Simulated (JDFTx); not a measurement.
**Geometry relaxation of Ca (part 1 of 2)**

- system: Ca (Fm-3m, 1 atom in the cell)
- method: Kohn-Sham DFT of a periodic cell, TPSS, SG15-PBE-1.2, no spin polarisation (JDFTx 1.7.0 (patched build))

The structure derives from an entry of the Crystallography Open Database.

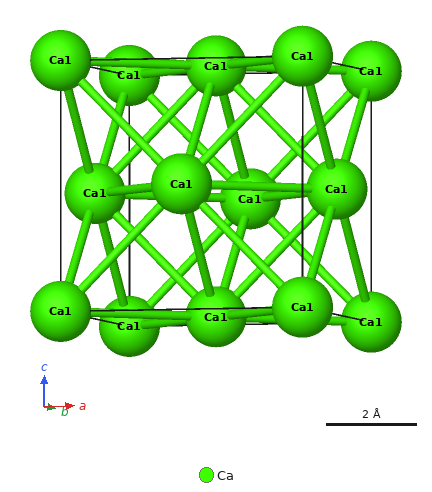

*The structure as given in the input (ball-and-stick view of the cell 4 times as large as that of the calculation, set on its symmetry axes, seen at an oblique angle; atoms are numbered from 1 in the order of the input). An atom can appear more than once, as a periodic image.*

Near neighbours in the periodic cell (some may lie outside the picture): Ca has 12 Ca at 3.95 Å.

**Input file**
```
lattice \
    0.0000000000     5.2802727374     5.2802727374 \
    5.2802727374     0.0000000000     5.2802727374 \
    5.2802727374     5.2802727374     0.0000000000
coords-type Cartesian
ion Ca     0.0000000000     0.0000000000     0.0000000000 1

ion-species pseudo/Ca.upf
elec-cutoff 40
elec-ex-corr mgga-TPSS
kpoint-folding 4 4 4
elec-smearing Fermi 0.0018374661
elec-n-bands 10
electronic-SCF nIterations 100 energyDiffThreshold 1e-09
electronic-minimize nIterations 30 energyDiffThreshold 1e-7
forces-output-coords Cartesian
lattice-minimize nIterations 40 energyDiffThreshold 1e-6

dump-name run.$VAR
dump End Ecomponents EigStats BandEigs Kpoints Forces Stress ElecDensity KEdensity
```

Run on 1 thread of AMD EPYC (Zen 5), 32 GiB of memory available, shared host.

Launched with:
```bash
jdftx -c 1 -i Ca.in -o Ca.out
```

**Output**
```
*************** JDFTx 1.7.0 (patched build) ***************

Input parsed successfully to the following command list (including defaults):
[... the input with its defaults ...]

---------- Setting up symmetries ----------

Found 48 point-group symmetries of the bravais lattice
Found 48 space-group symmetries with basis
Applied RMS atom displacement 0 bohrs to make symmetries exact.

---------- Initializing the Grid ----------
R =
[            0      5.28027      5.28027  ]
[      5.28027            0      5.28027  ]
[      5.28027      5.28027            0  ]
unit cell volume = 294.442
G =
[  -0.594968   0.594968   0.594968  ]
[   0.594968  -0.594968   0.594968  ]
[   0.594968   0.594968  -0.594968  ]
Minimum fftbox size, Smin = [  44  44  44  ]
Chosen fftbox size, S = [  48  48  48  ]

---------- Exchange Correlation functional ----------
Initalized TPSS mGGA exchange.
Initalized TPSS mGGA correlation.

---------- Setting up pseudopotentials ----------
Width of ionic core gaussian charges (only for fluid interactions / plotting) set to 0

Reading pseudopotential file 'pseudo/Ca.upf':
  'Ca' pseudopotential, 'PBE' functional
  Generated using ONCVPSP code by D. R. Hamann
  10 valence electrons, 0 orbitals, 6 projectors, 602 radial grid points, with lMax = 2
  Core radius for overlap checks: 2.06 bohrs.

Initialized 1 species with 1 total atoms.

Folded 1 k-points by 4x4x4 to 64 k-points.

---------- Setting up k-points, bands, fillings ----------
Reduced to 8 k-points under symmetry.
Computing the number of bands and number of electrons
Calculating initial fillings.
nElectrons:  10.000000   nBands: 10   nStates: 8

----- Setting up reduced wavefunction bases (one per k-point) -----
average nbasis = 3559.641 , ideal nbasis = 3557.812

---------- Setting up ewald sum ----------
Optimum gaussian width for ewald sums = 2.691898 bohr.
Real space sum over 2197 unit cells with max indices [  6  6  6  ]
Reciprocal space sum over 2197 terms with max indices [  6  6  6  ]

---------- Allocating electronic variables ----------
Initializing wave functions:  (No orbitals for LCAO)  bandwidth-limited random numbers

--------- Lattice Minimization ---------

Setting the auxilliary hamiltonian equal to the subspace hamiltonian.

-------- Electronic minimization -----------
Will mix electronic and kinetic density at each iteration.
	FillingsUpdate:  mu: +0.509509115  nElectrons: 10.000000
	FillingsUpdate:  mu: -0.753194480  nElectrons: 10.000000
SCF: Cycle:  0   F: -34.784070851608362   dF: -1.579e+01   |Residual|: 3.359e+00   |deigs|: 1.796e+00
	FillingsUpdate:  mu: -0.816196505  nElectrons: 10.000000
SCF: Cycle:  1   F: -34.685561484855178   dF: +9.851e-02   |Residual|: 4.548e+00   |deigs|: 3.500e-01
	FillingsUpdate:  mu: -1.534083630  nElectrons: 10.000000
SCF: Cycle:  2   F: -32.865708470557962   dF: +1.820e+00   |Residual|: 8.885e+00   |deigs|: 7.189e-01
	FillingsUpdate:  mu: +0.491121680  nElectrons: 10.000000
SCF: Cycle:  3   F: -30.702482379431384   dF: +2.163e+00   |Residual|: 5.583e+00   |deigs|: 2.611e+00
	FillingsUpdate:  mu: +0.213276849  nElectrons: 10.000000
SCF: Cycle:  4   F: -36.807221712303495   dF: -6.105e+00   |Residual|: 8.536e-01   |deigs|: 7.448e-01
	FillingsUpdate:  mu: +0.222837046  nElectrons: 10.000000
SCF: Cycle:  5   F: -36.837378289289894   dF: -3.016e-02   |Residual|: 1.023e+00   |deigs|: 9.567e-02
	FillingsUpdate:  mu: +0.233377068  nElectrons: 10.000000
SCF: Cycle:  6   F: -36.461150826165436   dF: +3.762e-01   |Residual|: 2.027e+00   |deigs|: 2.083e-01
	FillingsUpdate:  mu: +0.283524497  nElectrons: 10.000000
SCF: Cycle:  7   F: -36.561455174047779   dF: -1.003e-01   |Residual|: 1.569e+00   |deigs|: 5.824e-02
	FillingsUpdate:  mu: +0.212389143  nElectrons: 10.000000
SCF: Cycle:  8   F: -36.814894152592252   dF: -2.534e-01   |Residual|: 7.070e-01   |deigs|: 1.672e-01
	FillingsUpdate:  mu: +0.202090784  nElectrons: 10.000000
SCF: Cycle:  9   F: -36.860350336714504   dF: -4.546e-02   |Residual|: 3.351e-01   |deigs|: 6.406e-02
	FillingsUpdate:  mu: +0.191586641  nElectrons: 10.000000
SCF: Cycle: 10   F: -36.869701000280244   dF: -9.351e-03   |Residual|: 2.454e-01   |deigs|: 2.796e-02
	FillingsUpdate:  mu: +0.186344636  nElectrons: 10.000000
SCF: Cycle: 11   F: -36.874362235371422   dF: -4.661e-03   |Residual|: 1.119e-01   |deigs|: 2.281e-02
	FillingsUpdate:  mu: +0.183155388  nElectrons: 10.000000
SCF: Cycle: 12   F: -36.875583922779860   dF: -1.222e-03   |Residual|: 1.682e-02   |deigs|: 1.635e-02
	FillingsUpdate:  mu: +0.183966107  nElectrons: 10.000000
SCF: Cycle: 13   F: -36.875675230009605   dF: -9.131e-05   |Residual|: 5.460e-03   |deigs|: 4.836e-03
	FillingsUpdate:  mu: +0.183525387  nElectrons: 10.000000
SCF: Cycle: 14   F: -36.875688768065011   dF: -1.354e-05   |Residual|: 1.283e-02   |deigs|: 2.416e-03
	FillingsUpdate:  mu: +0.183957572  nElectrons: 10.000000
SCF: Cycle: 15   F: -36.875704529532513   dF: -1.576e-05   |Residual|: 4.483e-03   |deigs|: 1.630e-03
	FillingsUpdate:  mu: +0.184048999  nElectrons: 10.000000
SCF: Cycle: 16   F: -36.875703988017456   dF: +5.415e-07   |Residual|: 5.112e-03   |deigs|: 7.605e-04
	FillingsUpdate:  mu: +0.183820932  nElectrons: 10.000000
SCF: Cycle: 17   F: -36.875706948555305   dF: -2.961e-06   |Residual|: 1.591e-03   |deigs|: 1.377e-03
	FillingsUpdate:  mu: +0.183851497  nElectrons: 10.000000
SCF: Cycle: 18   F: -36.875707210856056   dF: -2.623e-07   |Residual|: 1.057e-03   |deigs|: 4.618e-04
	FillingsUpdate:  mu: +0.183867400  nElectrons: 10.000000
SCF: Cycle: 19   F: -36.875707288470942   dF: -7.761e-08   |Residual|: 2.889e-04   |deigs|: 2.474e-04
	FillingsUpdate:  mu: +0.183871991  nElectrons: 10.000000
SCF: Cycle: 20   F: -36.875707307146698   dF: -1.868e-08   |Residual|: 2.084e-05   |deigs|: 1.547e-04
	FillingsUpdate:  mu: +0.183869650  nElectrons: 10.000000
SCF: Cycle: 21   F: -36.875707314398902   dF: -7.252e-09   |Residual|: 4.669e-05   |deigs|: 1.735e-04
	FillingsUpdate:  mu: +0.183871538  nElectrons: 10.000000
SCF: Cycle: 22   F: -36.875707317946002   dF: -3.547e-09   |Residual|: 3.727e-05   |deigs|: 1.071e-04
	FillingsUpdate:  mu: +0.183870846  nElectrons: 10.000000
SCF: Cycle: 23   F: -36.875707319927322   dF: -1.981e-09   |Residual|: 1.539e-05   |deigs|: 7.272e-05
	FillingsUpdate:  mu: +0.183870623  nElectrons: 10.000000
SCF: Cycle: 24   F: -36.875707321038405   dF: -1.111e-09   |Residual|: 2.020e-06   |deigs|: 8.152e-05
	FillingsUpdate:  mu: +0.183870741  nElectrons: 10.000000
SCF: Cycle: 25   F: -36.875707321664628   dF: -6.262e-10   |Residual|: 9.168e-07   |deigs|: 2.668e-04
	FillingsUpdate:  mu: +0.183870782  nElectrons: 10.000000
SCF: Cycle: 26   F: -36.875707321975298   dF: -3.107e-10   |Residual|: 2.726e-07   |deigs|: 7.242e-04
SCF: Converged (|Delta E|<1.000000e-09 for 2 iters).

Setting wave functions to eigenvectors of Hamiltonian
# Lattice vectors:
R =
[            0      5.28027      5.28027  ]
[      5.28027            0      5.28027  ]
[      5.28027      5.28027            0  ]
unit cell volume = 294.442

# Strain tensor in Cartesian coordinates:
[            0            0            0  ]
[            0            0            0  ]
[            0            0            0  ]

# Stress tensor in Cartesian coordinates [Eh/a0^3]:
[  1.23084e-05            0            0  ]
[            0  1.23084e-05            0  ]
[            0            0  1.23084e-05  ]

# Ionic positions in cartesian coordinates:
ion Ca   0.000000000000000   0.000000000000000   0.000000000000000 1

# Forces in Cartesian coordinates:
force Ca  -0.000000000000000  -0.000000000000000  -0.000000000000000 1

# Energy components:
   Eewald =      -21.7075059477485617
       EH =       10.1001231070081801
     Eloc =      -27.5986225350977676
      Enl =       -5.3501112085390350
      Exc =       -5.0489624869433101
       KE =       12.7296350867190782
-------------------------------------
     Etot =      -36.8754439846014108
       TS =        0.0002633373738844
-------------------------------------
        F =      -36.8757073219752982

LatticeMinimize: Iter:   0  F: -36.875707321975298  |grad|_K:  9.435e-04

-------- Electronic minimization -----------
Will mix electronic and kinetic density at each iteration.
	FillingsUpdate:  mu: +0.183870782  nElectrons: 10.000000
	FillingsUpdate:  mu: +0.183955165  nElectrons: 10.000000
SCF: Cycle:  0   F: -36.875708097850691   dF: -1.900e-07   |Residual|: 1.341e-03   |deigs|: 3.828e-04
	FillingsUpdate:  mu: +0.183936899  nElectrons: 10.000000
SCF: Cycle:  1   F: -36.875708186867548   dF: -8.902e-08   |Residual|: 6.239e-04   |deigs|: 2.124e-04
	FillingsUpdate:  mu: +0.183923496  nElectrons: 10.000000
SCF: Cycle:  2   F: -36.875708205852170   dF: -1.898e-08   |Residual|: 9.970e-05   |deigs|: 3.984e-04
	FillingsUpdate:  mu: +0.183925862  nElectrons: 10.000000
SCF: Cycle:  3   F: -36.875708207193334   dF: -1.341e-09   |Residual|: 3.622e-05   |deigs|: 1.804e-04
	FillingsUpdate:  mu: +0.183926756  nElectrons: 10.000000
SCF: Cycle:  4   F: -36.875708207450266   dF: -2.569e-10   |Residual|: 1.010e-05   |deigs|: 1.866e-04
	FillingsUpdate:  mu: +0.183926709  nElectrons: 10.000000
SCF: Cycle:  5   F: -36.875708207505468   dF: -5.520e-11   |Residual|: 3.145e-06   |deigs|: 1.078e-03
SCF: Converged (|Delta E|<1.000000e-09 for 2 iters).

Setting wave functions to eigenvectors of Hamiltonian
LatticeMinimize: 	Wolfe criterion not satisfied: alpha: 1  (E-E0)/|gdotd0|: -0.994665  gdotd/gdotd0: 0.990505 (taking cubic step)

-------- Electronic minimization -----------
Will mix electronic and kinetic density at each iteration.
	FillingsUpdate:  mu: +0.183926709  nElectrons: 10.000000
	FillingsUpdate:  mu: +0.184095988  nElectrons: 10.000000
SCF: Cycle:  0   F: -36.875709506172676   dF: -7.596e-07   |Residual|: 2.687e-03   |deigs|: 1.139e-04
	FillingsUpdate:  mu: +0.184059404  nElectrons: 10.000000
SCF: Cycle:  1   F: -36.875709864123550   dF: -3.580e-07   |Residual|: 1.250e-03   |deigs|: 1.905e-04
	FillingsUpdate:  mu: +0.184032521  nElectrons: 10.000000
SCF: Cycle:  2   F: -36.875709940050378   dF: -7.593e-08   |Residual|: 2.000e-04   |deigs|: 1.473e-04
	FillingsUpdate:  mu: +0.184037281  nElectrons: 10.000000
SCF: Cycle:  3   F: -36.875709945232408   dF: -5.182e-09   |Residual|: 7.347e-05   |deigs|: 4.463e-05
	FillingsUpdate:  mu: +0.184039152  nElectrons: 10.000000
SCF: Cycle:  4   F: -36.875709946122370   dF: -8.900e-10   |Residual|: 2.314e-05   |deigs|: 4.441e-05
	FillingsUpdate:  mu: +0.184038979  nElectrons: 10.000000
SCF: Cycle:  5   F: -36.875709946268081   dF: -1.457e-10   |Residual|: 6.871e-06   |deigs|: 1.153e-04
SCF: Converged (|Delta E|<1.000000e-09 for 2 iters).

Setting wave functions to eigenvectors of Hamiltonian
LatticeMinimize: 	Wolfe criterion not satisfied: alpha: 3  (E-E0)/|gdotd0|: -2.94772  gdotd/gdotd0: 0.969226 (taking cubic step)

-------- Electronic minimization -----------
Will mix electronic and kinetic density at each iteration.
	FillingsUpdate:  mu: +0.184038979  nElectrons: 10.000000
	FillingsUpdate:  mu: +0.184377583  nElectrons: 10.000000
SCF: Cycle:  0   F: -36.875711538232515   dF: -3.042e-06   |Residual|: 5.378e-03   |deigs|: 5.912e-05
	FillingsUpdate:  mu: +0.184304466  nElectrons: 10.000000
SCF: Cycle:  1   F: -36.875712967111724   dF: -1.429e-06   |Residual|: 2.502e-03   |deigs|: 3.717e-04
	FillingsUpdate:  mu: +0.184250883  nElectrons: 10.000000
SCF: Cycle:  2   F: -36.875713270817897   dF: -3.037e-07   |Residual|: 4.023e-04   |deigs|: 2.900e-04
	FillingsUpdate:  mu: +0.184260329  nElectrons: 10.000000
SCF: Cycle:  3   F: -36.875713291723379   dF: -2.091e-08   |Residual|: 1.474e-04   |deigs|: 7.403e-05
	FillingsUpdate:  mu: +0.184263827  nElectrons: 10.000000
SCF: Cycle:  4   F: -36.875713295400423   dF: -3.677e-09   |Residual|: 4.145e-05   |deigs|: 6.787e-05
	FillingsUpdate:  mu: +0.184263647  nElectrons: 10.000000
SCF: Cycle:  5   F: -36.875713296028302   dF: -6.279e-10   |Residual|: 1.371e-05   |deigs|: 1.671e-04
	FillingsUpdate:  mu: +0.184264873  nElectrons: 10.000000
SCF: Cycle:  6   F: -36.875713296215736   dF: -1.874e-10   |Residual|: 9.804e-06   |deigs|: 2.241e-04
SCF: Converged (|Delta E|<1.000000e-09 for 2 iters).

Setting wave functions to eigenvectors of Hamiltonian
LatticeMinimize: 	Wolfe criterion not satisfied: alpha: 7  (E-E0)/|gdotd0|: -6.71052  gdotd/gdotd0: 0.920812 (taking cubic step)
```
